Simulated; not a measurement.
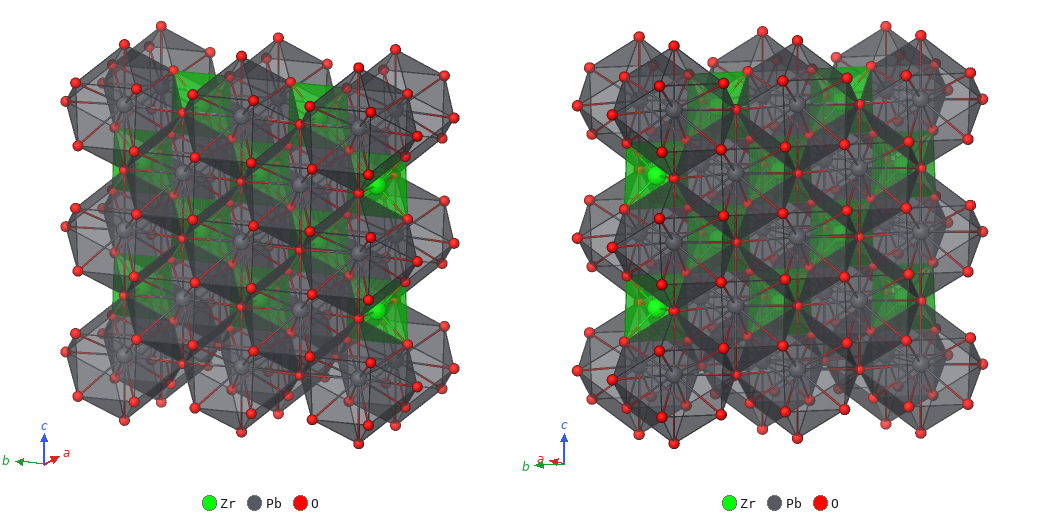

Polyhedra are drawn about Pb and Zr (bonds: O–Pb below 3.4 Å and O–Zr below 2.4 Å); other atoms are plain spheres. Two views of the same piece.

ZrPbO₃ (space group Amm2, No. 38): a calculation's input that goes back to an entry of the Crystallography Open Database (an earlier step may have relaxed or displaced it).

Sharing among the drawn polyhedra:

```
site           polyhedron  corner-sharing neighbours  edge-sharing  face-sharing   bond (Å)
  Pb  PbO12 cuboctahedron                         12             0            14  2.83–3.07
  Zr      ZrO6 octahedron                          6             0             8  2.06–2.11
```

They form a three-dimensional framework of corner- and face-sharing cuboctahedra and octahedra.

A run of the PBEsol single point behind this (5 atoms in its input) took 15 s of wall time on 2 threads of Arm Neoverse V1, with a peak memory of 0.44 GiB. The host was shared, and the program was a development build.
